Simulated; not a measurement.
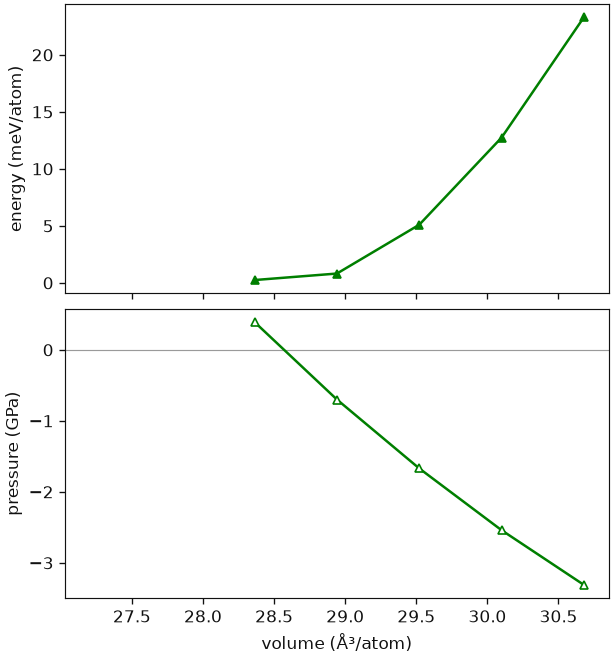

Plotted: energy and pressure against volume for CdSe, space group F-43m (No. 216).

Cell as given: a = 4.342 Å, b = 4.342 Å, c = 4.342 Å, α = 60.00°, β = 60.00°, γ = 60.00°; 2 atoms.

Computed with an electronic-structure code: plane-wave DFT, no spin polarisation; energies at scaled volumes of the given cell, shape and fractions fixed, counted from the fit's minimum, third-order Birch-Murnaghan fit. Level: HISS.

k mesh 4×4×4; occupations Fermi–Dirac; smearing width 0.05 eV; potentials built-in PAW; wave cutoff 420 eV; density cutoff 1680 eV.

The points at volume 27.21 Å³/atom and 27.78 Å³/atom are left out of the plot. What values does the calculation give there?

```
volume (Å³/atom)  energy (meV/atom)  pressure (GPa)
           27.21              12.03            2.96
           27.78               3.83            1.60
```

Limits of the calculation: coarse k mesh.

Run time: the HISS equation of state behind this (2 atoms in its input) took 48 s of wall time on 2 threads of AMD EPYC 9B45 (Zen 5). The host was shared, so the time is rough. The program was a development build.
